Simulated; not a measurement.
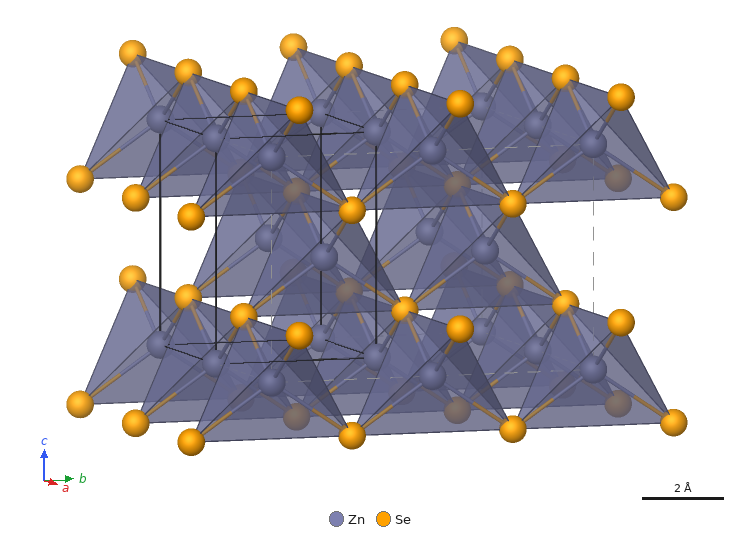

Crystal structure, polyhedral style, seen slightly off an axis. The conventional unit cell (solid box) is repeated to 2×2×1 cells. Some neighbours outside the box are added. Cell: a = 4.239 Å, b = 4.239 Å, c = 5.655 Å, α = 90.00°, β = 90.00°, γ = 90.00°.

In words:

The stoichiometry is ZnSe. It belongs to space group I-4m2 (No. 119) and has a body-centred tetragonal lattice. The cell holds 4 atoms (2 Zn, 2 Se), Z = 2. The polyhedra are ZnSe4 tetrahedra; they share corners. The coordination shell of Zn holds four Se in a tetrahedral arrangement at about 2.5 Å. About every Se there are four Zn in a tetrahedral arrangement at about 2.5 Å. The bonds build a three-dimensional framework.

Source of the structure: a structure as deposited in the Crystallography Open Database. The cell was then strained or its atoms displaced on purpose. The program was used for an electronic-structure calculation on it.

At this level of theory the cell isn't at rest (stretched, at -6 GPa), so its distances can differ from those at equilibrium, the more so the softer the solid.

Cost: the PBEsol single point behind this (2 atoms in its input) needed 7.3 s on one thread (processor not recorded). Launch command: `dft run input.yaml --threads 1 --pin off --max-ram 1331MiB --backend cpu --events-out ev --progress --plain --runs-dir out`. The program was a development build.
